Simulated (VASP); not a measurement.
System: zincblende GaN, space group F-43m (No. 216), 2 atoms in the primitive cell.

```cif
data_structure
_symmetry_space_group_name_H-M 'P 1'
_symmetry_Int_Tables_number 1
_cell_length_a 3.1869
_cell_length_b 3.1869
_cell_length_c 3.1869
_cell_angle_alpha 60.000
_cell_angle_beta 60.000
_cell_angle_gamma 60.000
_cell_volume 22.89
loop_
_atom_site_label
_atom_site_type_symbol
_atom_site_fract_x
_atom_site_fract_y
_atom_site_fract_z
_atom_site_occupancy
Ga1 Ga 0.00000 0.00000 0.00000 1
N1 N 0.75000 0.75000 0.75000 1
```

Method: r2SCAN, VASP PAW PBE potentials, release 64 (Ga_d, N), no spin polarisation, no spin-orbit coupling, 9×9×9 k mesh, 520 eV cutoff, Gaussian smearing of 0.02 eV (VASP 6.6.1).

Predict the main features of the band structure. The path is Γ–X–W–K–Γ–L–U–W–L–K|U–X.

The material is gapped. The gap along this path is 2.12 eV and direct: both edges lie at Γ. Three bands meet at the valence-band top at Γ: it is triply degenerate (spin aside). The direct gaps are 6.16 eV at L, 10.42 eV at W and 2.12 eV at Γ.

The PAW data sets were made with another functional. LDA, GGA and most meta-GGA functionals understate gaps. The usual form of GaN is wurtzite. The cell was derived from a database entry in an earlier step, so it needn't be the measured one.

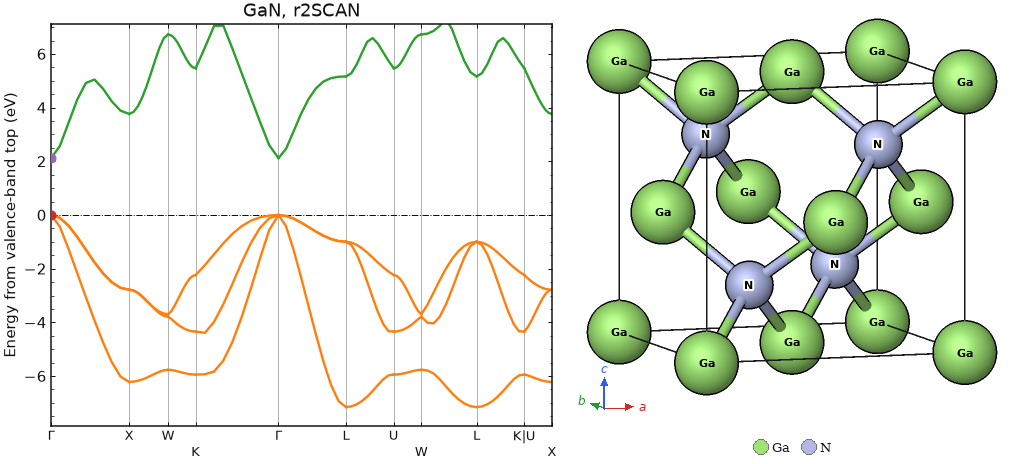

Band structure, beside the structure. Energies are counted from the top of the valence band.

The r2SCAN band structure behind this (2 atoms in its input) took 72 s on one MPI rank of Intel Xeon Platinum 8375C (Ice Lake). The command was `mpirun -np 1 vasp_std > vasp.out`. The host was shared with other jobs, which can slow a run.
